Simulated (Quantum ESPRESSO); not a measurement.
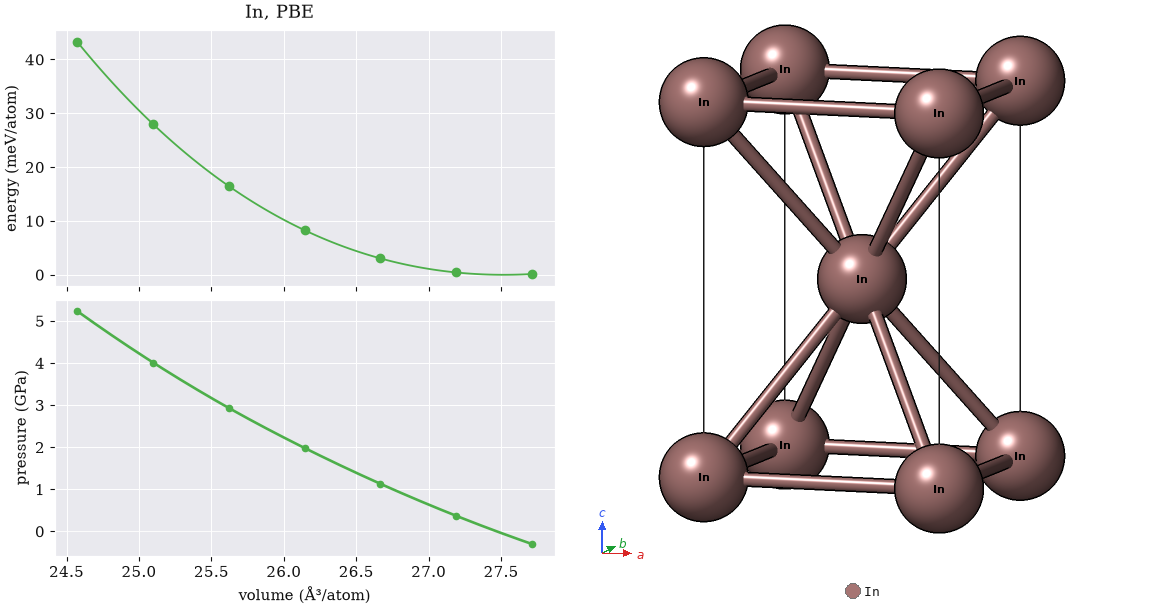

The picture above shows the energy and pressure against volume for In, space group I4/mmm (No. 139). The conventional cell is drawn beside the plot.

Cell as given: a = 3.377 Å, b = 3.377 Å, c = 3.377 Å, α = 122.45°, β = 122.45°, γ = 85.80°; 1 atom.

Calculation (Quantum ESPRESSO 7.5): plane-wave DFT, no spin polarisation; energies at scaled volumes of the given cell, shape and fractions fixed, counted from the fit's minimum, third-order Birch-Murnaghan fit. Level: PBE.

```
       setting                    value
        k mesh                 11×11×11
   occupations              Fermi–Dirac
smearing width                  0.05 eV
    potentials  SSSP 1.3 efficiency PBE
   wave cutoff                 748.3 eV
density cutoff                  5987 eV
```

> Give the fitted equation-of-state parameters.

A third-order Birch–Murnaghan fit gives V0 = 27.52 Å³/atom, B0 = 34.7 GPa and B′ = 5.3.

> Read off the course of the pressure.

It falls from 5.23 GPa at volume 24.57 Å³/atom to −0.30 GPa at 27.71 Å³/atom, and changes sign near 27.48 Å³/atom.

Keep in mind: the atomic fractions, and in a volume scan the shape, are frozen while scaling, which makes layered, chain and framework solids too stiff.

The PBE equation of state behind this took 2.4 min on one thread of Intel Xeon 6975P-C (Granite Rapids). Launch command: `OMP_NUM_THREADS=1 pw.x -in pw.in > pw.out`. The host was shared with other jobs, which can slow a run.
